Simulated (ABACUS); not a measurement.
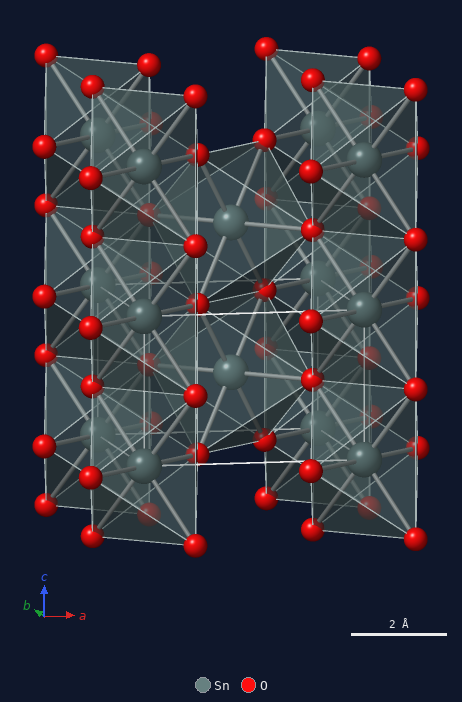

Figure 1. The input geometry (polyhedral view of the cell of the calculation, repeated 1 × 1 × 2, seen slightly off an axis; polyhedra are completed across the faces of the cell).

## Single-point calculation, with input and output: SnO2 (part 1 of 2)

- system: SnO2 (6 atoms in the cell)
- method: Kohn-Sham DFT of a periodic cell, PBE, PseudoDojo NC SR 0.4.1 PBE standard, no spin polarisation (ABACUS 3.10.1)

The structure derives from an entry of the Crystallography Open Database.

What the program printed
```
ABACUS v3.10.1

               Atomic-orbital Based Ab-initio Computation at UStc

 ------------------------------------------------------------------------------------

 READING GENERAL INFORMATION
                           global_out_dir = OUT.SnO2/
                           global_in_card = INPUT
                               pseudo_dir = ./
                              orbital_dir =
                                    DSIZE = 4
                                    GSIZE = 1

 READING UNITCELL INFORMATION
                                    ntype = 2
                  lattice constant (Bohr) = 1.88973
              lattice constant (Angstrom) = 1

 READING ATOM TYPE 1
                               atom label = Sn
                      L=0, number of zeta = 1
                      L=1, number of zeta = 1
                      L=2, number of zeta = 1
             number of atom for this type = 2

 READING ATOM TYPE 2
                               atom label = O
                      L=0, number of zeta = 1
                      L=1, number of zeta = 1
                      L=2, number of zeta = 1
             number of atom for this type = 4

                        TOTAL ATOM NUMBER = 6
DIRECT COORDINATES
    atom                   x                   y                   z     mag                  vx                  vy                  vz
taud_Sn1            0.5000000000        0.5000000000        0.5000000000  0.0000        0.0000000000        0.0000000000        0.0000000000
taud_Sn2            0.0000000000        0.0000000000        0.0000000000  0.0000        0.0000000000        0.0000000000        0.0000000000
taud_O1            0.8071000000        0.1929000000        0.5000000000  0.0000        0.0000000000        0.0000000000        0.0000000000
taud_O2            0.6929000000        0.6929000000        0.0000000000  0.0000        0.0000000000        0.0000000000        0.0000000000
taud_O3            0.1929000000        0.8071000000        0.5000000000  0.0000        0.0000000000        0.0000000000        0.0000000000
taud_O4            0.3071000000        0.3071000000        0.0000000000  0.0000        0.0000000000        0.0000000000        0.0000000000

                          Volume (Bohr^3) = 482.726
                             Volume (A^3) = 71.5325

 Lattice vectors: (Cartesian coordinate: in unit of a_0)
               +4.738                  +0                  +0
                   +0              +4.738                  +0
                   +0                  +0             +3.1865
 Reciprocal vectors: (Cartesian coordinate: in unit of 2 pi/a_0)
             +0.21106                  -0                  +0
                   -0            +0.21106                  -0
                   +0                  -0           +0.313824
 The esolver type has been set to : ksdft_pw

                PAO radial cut off (Bohr) = 10

 Read in pseudopotential file is Sn.upf
                     pseudopotential type = NC
          exchange-correlation functional = PBE
                 nonlocal core correction = 1
                        valence electrons = 14
                                     lmax = 2
                           number of zeta = 3
                     number of projectors = 6
                           L of projector = 0
                           L of projector = 0
                           L of projector = 1
                           L of projector = 1
                           L of projector = 2
                           L of projector = 2
                PAO radial cut off (Bohr) = 10

 Read in pseudopotential file is O.upf
                     pseudopotential type = NC
          exchange-correlation functional = PBE
                 nonlocal core correction = 1
                        valence electrons = 6
                                     lmax = 2
                           number of zeta = 2
                     number of projectors = 5
                           L of projector = 0
                           L of projector = 0
                           L of projector = 1
                           L of projector = 1
                           L of projector = 2
     initial pseudo atomic orbital number = 34

 SETUP THE ELECTRONS NUMBER
            electron number of element Sn = 14
      total electron number of element Sn = 28
             electron number of element O = 6
       total electron number of element O = 24
            AUTOSET number of electrons:  = 52
                           occupied bands = 26
                                   NBANDS = 32
                                   NLOCAL = 54

%%%%%%%%%%%%%%%%%%%%%%%%%%%%%%%%%%%%%%%%%%%%%%%%%%%%%%%%%%%%%%%%%%%%%%%%%%%%%%%%%%%%%%%%%%%%%%%%%%%%%%%%%%
 Warning: the number of valence electrons in pseudopotential > 4 for Sn: [Kr] 4d10 5s2 5p2
 Pseudopotentials with additional electrons can yield (more) accurate outcomes, but may be less efficient.
 If you're confident that your chosen pseudopotential is appropriate, you can safely ignore this warning.
%%%%%%%%%%%%%%%%%%%%%%%%%%%%%%%%%%%%%%%%%%%%%%%%%%%%%%%%%%%%%%%%%%%%%%%%%%%%%%%%%%%%%%%%%%%%%%%%%%%%%%%%%%

 SETUP THE PLANE WAVE BASIS
 energy cutoff for charge/potential (unit:Ry) = 336
            fft grid for charge/potential = [ 54, 54, 36 ]
                        fft grid division = [ 1, 1, 1 ]
        big fft grid for charge/potential = [ 54, 54, 36 ]
                                     nbxx = 26244
                                     nrxx = 26244

 SETUP PLANE WAVES FOR CHARGE/POTENTIAL
                    number of plane waves = 50163
                         number of sticks = 2145

 PARALLEL PW FOR CHARGE/POTENTIAL
     PROC   COLUMNS(POT)             PW
        1            536          12540
        2            536          12540
        3            537          12543
        4            536          12540
 --------------- sum -------------------
        4           2145          50163
                            number of |g| = 2586
                                  max |g| = 30.3898
                                  min |g| = 0.0445461

----------- Double Check Mixing Parameters Begin ------------
mixing_type: broyden
mixing_beta: 0.7
mixing_gg0: 1
mixing_gg0_min: 0.1
mixing_ndim: 8
----------- Double Check Mixing Parameters End ------------

 LATTICE VECTORS: (CARTESIAN COORDINATE: IN UNIT OF A0)
               +4.738                  +0                  +0
                   +0              +4.738                  +0
                   +0                  +0             +3.1865
                       right hand lattice = 1
                                   NORM_A = 4.738
                                   NORM_B = 4.738
                                   NORM_C = 3.1865
                           ALPHA (DEGREE) = 90
                           BETA  (DEGREE) = 90
                           GAMMA (DEGREE) = 90

 The lattice vectors have been changed (STRU_SIMPLE.cif)

(for optimal symmetric configuration:)
                             BRAVAIS TYPE = 5
                     BRAVAIS LATTICE NAME = 05. Tetrogonal P (simple)
                                    ibrav = 5
                                    IBRAV = 5
                                  BRAVAIS = SIMPLE TETROGONAL CELL
                       LATTICE CONSTANT A = 4.738
                                C/A RATIO = 0.672541
Original cell was already a primitive cell.
                        ROTATION MATRICES = 16
              PURE POINT GROUP OPERATIONS = 8
                   SPACE GROUP OPERATIONS = 16
                                       C2 = 3
                                       C3 = 0
                                       C4 = 0
                                       C6 = 0
                                       S1 = 3
                                       S3 = 0
                                       S4 = 0
                                       S6 = 0
                              POINT GROUP = D_2h
               POINT GROUP IN SPACE GROUP = D_4h

 SETUP K-POINTS
                                    nspin = 1
                   Input type of k points = Monkhorst-Pack(Gamma)
                                   nkstot = 288
                       right hand lattice = 1
(for reciprocal lattice: )
                             BRAVAIS TYPE = 5
                     BRAVAIS LATTICE NAME = 05. Tetrogonal P (simple)
                                    ibrav = 5
                       right hand lattice = 1
(for k-lattice: )
                             BRAVAIS TYPE = 5
                     BRAVAIS LATTICE NAME = 05. Tetrogonal P (simple)
                                    ibrav = 5
                       right hand lattice = 1
                        ROTATION MATRICES = 16
                               nkstot_ibz = 50
K-POINTS REDUCTION ACCORDING TO SYMMETRY
     IBZ    DIRECT_X    DIRECT_Y    DIRECT_Z  WEIGHT  ibz2bz
       1  0.00000000  0.00000000  0.00000000  0.0035       0
       2  0.16666667  0.00000000  0.00000000  0.0139       1
       3  0.33333333  0.00000000  0.00000000  0.0139       2
       4  0.50000000  0.00000000  0.00000000  0.0069       3
       5  0.16666667  0.16666667  0.00000000  0.0139       7
       6  0.33333333  0.16666667  0.00000000  0.0278       8
       7  0.50000000  0.16666667  0.00000000  0.0139       9
       8  0.33333333  0.33333333  0.00000000  0.0139      14
       9  0.50000000  0.33333333  0.00000000  0.0139      15
      10  0.50000000  0.50000000  0.00000000  0.0035      21
      11  0.00000000  0.00000000  0.12500000  0.0069      36
      12  0.16666667  0.00000000  0.12500000  0.0278      37
      13  0.33333333  0.00000000  0.12500000  0.0278      38
      14  0.50000000  0.00000000  0.12500000  0.0139      39
      15  0.16666667  0.16666667  0.12500000  0.0278      43
      16  0.33333333  0.16666667  0.12500000  0.0556      44
      17  0.50000000  0.16666667  0.12500000  0.0278      45
      18  0.33333333  0.33333333  0.12500000  0.0278      50
      19  0.50000000  0.33333333  0.12500000  0.0278      51
      20  0.50000000  0.50000000  0.12500000  0.0069      57
      21  0.00000000  0.00000000  0.25000000  0.0069      72
      22  0.16666667  0.00000000  0.25000000  0.0278      73
      23  0.33333333  0.00000000  0.25000000  0.0278      74
      24  0.50000000  0.00000000  0.25000000  0.0139      75
      25  0.16666667  0.16666667  0.25000000  0.0278      79
      26  0.33333333  0.16666667  0.25000000  0.0556      80
      27  0.50000000  0.16666667  0.25000000  0.0278      81
      28  0.33333333  0.33333333  0.25000000  0.0278      86
      29  0.50000000  0.33333333  0.25000000  0.0278      87
      30  0.50000000  0.50000000  0.25000000  0.0069      93
[... 20 further k points ...]

                               nkstot now = 50
[... K-POINTS DIRECT COORDINATES: 50 rows ...]

           k-point number in this process = 50
       minimum distributed K point number = 50
[... stars of the k points ...]

[... K-POINTS CARTESIAN COORDINATES: 50 rows ...]

[... K-POINTS DIRECT COORDINATES: 50 rows ...]

 SETUP PLANE WAVES FOR WAVE FUNCTIONS
     energy cutoff for wavefunc (unit:Ry) = 84
              fft grid for wave functions = [ 54, 54, 36 ]
                    number of plane waves = 7855
                         number of sticks = 621

 PARALLEL PW FOR WAVE FUNCTIONS
     PROC   COLUMNS(POT)             PW
        1            156           1964
        2            156           1964
        3            154           1964
        4            155           1963
 --------------- sum -------------------
        4            621           7855

 SETUP NONLOCAL PSEUDOPOTENTIALS IN PLANE WAVE BASIS
 Sn non-local projectors:
 projector 1 L=0
 projector 2 L=0
 projector 3 L=1
 projector 4 L=1
 projector 5 L=2
 projector 6 L=2
 O non-local projectors:
 projector 1 L=0
 projector 2 L=0
 projector 3 L=1
 projector 4 L=1
 projector 5 L=2
      TOTAL NUMBER OF NONLOCAL PROJECTORS = 88

 Init Non-Local PseudoPotential table :
 Init Non-Local-Pseudopotential done.

                                     npwx = 1581

 Make real space PAO into reciprocal space.
       max mesh points in Pseudopotential = 1001
     dq(describe PAO in reciprocal space) = 0.01
                                    max q = 1104

 number of pseudo atomic orbitals for Sn is 3
WARNING: norm of atomic wavefunction # 2 of atomic type Sn is 0.999999, renormalized
WARNING: norm of atomic wavefunction # 3 of atomic type Sn is 0.999616, renormalized

 number of pseudo atomic orbitals for O is 2

 -------------------------------------------
 SELF-CONSISTENT
 -------------------------------------------
                                 init_chg = atomic

 PW ALGORITHM --------------- ION=   1  ELEC=   1--------------------------------

 Density error is 1.55773896426
                          Error Threshold = 0.01
----------------------------------------------------------
     Energy           Rydberg                 eV
----------------------------------------------------------
 E_KohnSham     -446.9614313807      -6081.2222530132
 E_Harris       -442.6642645500      -6022.7562988599
 E_Fermi        0.6520073817         8.8710155286
----------------------------------------------------------

 PW ALGORITHM --------------- ION=   1  ELEC=   2--------------------------------

 Density error is 0.842398447005
                          Error Threshold = 0.00299565185436
----------------------------------------------------------
     Energy           Rydberg                 eV
----------------------------------------------------------
 E_KohnSham     -447.4089103010      -6087.3105160645
 E_Harris       -452.4801220031      -6156.3078909774
 E_Fermi        0.8535133775         11.6126452535
----------------------------------------------------------

 PW ALGORITHM --------------- ION=   1  ELEC=   3--------------------------------

 Density error is 0.00685871852038
                          Error Threshold = 0.00161999701347
----------------------------------------------------------
     Energy           Rydberg                 eV
----------------------------------------------------------
 E_KohnSham     -447.5775494753      -6089.6049697408
 E_Harris       -447.4718327081      -6088.1666193333
 E_Fermi        0.7596139912         10.3350785607
----------------------------------------------------------

 PW ALGORITHM --------------- ION=   1  ELEC=   4--------------------------------

 Density error is 0.000174274614039
                          Error Threshold = 1.31898433084e-05
----------------------------------------------------------
     Energy           Rydberg                 eV
----------------------------------------------------------
 E_KohnSham     -447.5785899045      -6089.6191255066
 E_Harris       -447.5463880979      -6089.1809974504
 E_Fermi        0.7665576109         10.4295513535
----------------------------------------------------------

 PW ALGORITHM --------------- ION=   1  ELEC=   5--------------------------------

 Density error is 1.39859689727e-05
                          Error Threshold = 3.35143488536e-07
----------------------------------------------------------
     Energy           Rydberg                 eV
----------------------------------------------------------
 E_KohnSham     -447.5786136740      -6089.6194489077
 E_Harris       -447.5757500728      -6089.5804876140
 E_Fermi        0.7663319948         10.4264816886
```

The command was `OMP_NUM_THREADS=1 mpirun -np 4 abacus > log`.
